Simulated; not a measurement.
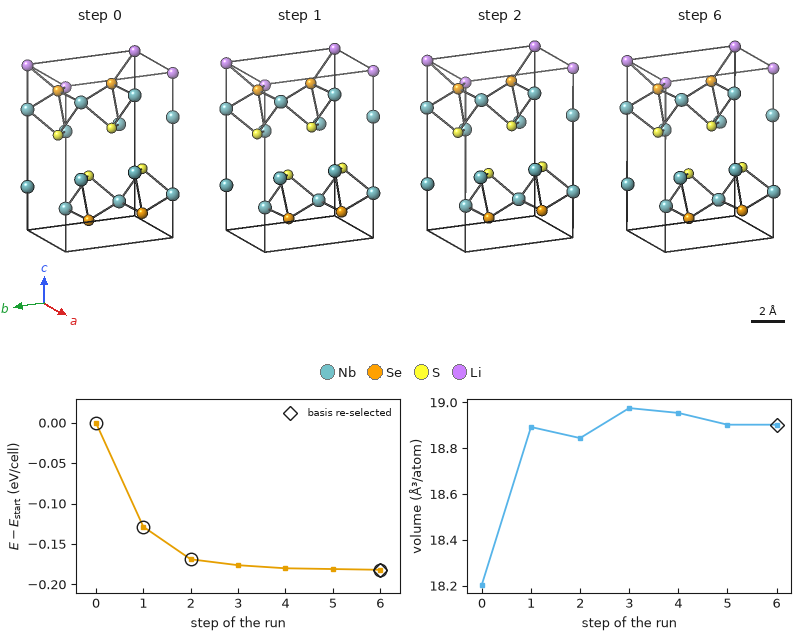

Frames of a relaxation of solid LiNb4Se4S4 (set up in P2/m) (coarse preliminary run), marked on the history of the run. Style: ball-and-stick. Shown: the cell of the calculation, from a free direction.

Case: 1 Li put on empty site 1 of 2 host cells, relaxed.

Computed with an electronic-structure code, DFT PBE+D3(BJ), scalar-relativistic, plane waves, PAW.

Input file:
```yaml
crystal:
  lattice:
    - [3.3660467745, 0.0, 0.0]
    - [-3.3660467746, 5.8301640341, 0.0]
    - [0.0, 0.0, 12.0600069842]
  atoms:
    - { symbol: Nb, position: [0.0, 0.0, 0.2612777171] }
    - { symbol: Nb, position: [0.0, 0.5, 0.2612777171] }
    - { symbol: Nb, position: [0.0, 0.0, 0.7278659843] }
    - { symbol: Nb, position: [0.0, 0.5, 0.7278659843] }
    - { symbol: Se, position: [0.3333333333, 0.3333333333, 0.870866082] }
    - { symbol: Se, position: [0.3333333333, 0.8333333333, 0.870866082] }
    - { symbol: Se, position: [0.6666666667, 0.1666666667, 0.1182776194] }
    - { symbol: Se, position: [0.6666666667, 0.6666666667, 0.1182776194] }
    - { symbol: S, position: [0.6666666667, 0.1666666667, 0.3867631542] }
    - { symbol: S, position: [0.6666666667, 0.6666666667, 0.3867631542] }
    - { symbol: S, position: [0.3333333333, 0.3333333333, 0.6023805472] }
    - { symbol: S, position: [0.3333333333, 0.8333333333, 0.6023805472] }
    - { symbol: Li, position: [0.0, 0.0, -0.0054281492] }
basis:
  ecutwfc: 420
kpoints:
  mp_grid: { grid: [6, 6, 2] }
hamiltonian:
  xc: pbe
  dispersion: d3bj
scf:
  occupations: { method: gaussian, width: 0.1 }
output:
  forces: true
  stress: true
  eigenvalues: true
relax:
  adjacent_minimum: "off"
  f_tol: 0.0325
  max_steps: 70
  cell: { stress_tol: 0.24 }
```

Command:
```bash
dft run input.yaml --threads 2 --pin off --max-ram 5120MiB --backend cpu --events-out ev --progress --plain --runs-dir out
```

Q: Describe the path.

A: Over 5 accepted moves (6 points after the start) the energy falls by 0.182 eV per cell of the calculation. The largest force component goes from 0.45 to 0.011 eV/Å. The pressure goes from 1.49 to 0.00 GPa. At 1 point the geometry stayed and the basis and grid were re-selected for the new cell (energy shift of 0.9 meV per cell of the calculation at most each time). The largest moves relative to the cell, 0.16 Å, are those of Se6 and Se7. Se6 goes along −c. By element the largest moves are Se 0.16 Å, Nb 0.10 Å, S 0.04 Å. Li stays in place. The drawn cell changes as follows: a 3.366 → 3.386 Å (+0.6 %), b 6.732 → 6.767 Å (+0.5 %), c 12.060 → 12.386 Å (+2.7 %), α 90.0° → 90.2°; the volume changes by +3.8 %. Among the contacts that change: Se5–Li13 2.450 → 2.576 Å, Nb1–S10 2.463 → 2.436 Å, Nb1–Se7 2.598 → 2.618 Å, Nb2–S10 2.463 → 2.454 Å. Among the angles between lasting bonds that change: Li13–Se6–Li13 86.8° → 81.9°, Se6–Li13–Se6 86.8° → 81.9°, Se6–Li13–Se7 93.2° → 98.1°. The space group stays P2/m (No. 10). Cost: 76 s on 2 threads of Intel(R) Xeon(R) 6975P-C (Granite Rapids) (shared host), peak memory 0.96 GiB. From step 0 to 1: Se atoms move most (0.13 Å), volume +3.8 %, energy −0.129 eV per cell of the calculation. From step 1 to 2: Se atoms move most (0.05 Å), volume −0.3 %, energy −40.3 meV per cell of the calculation. From step 2 to 6: Nb atoms move most (0.03 Å), volume +0.3 %, energy −13.0 meV per cell of the calculation.
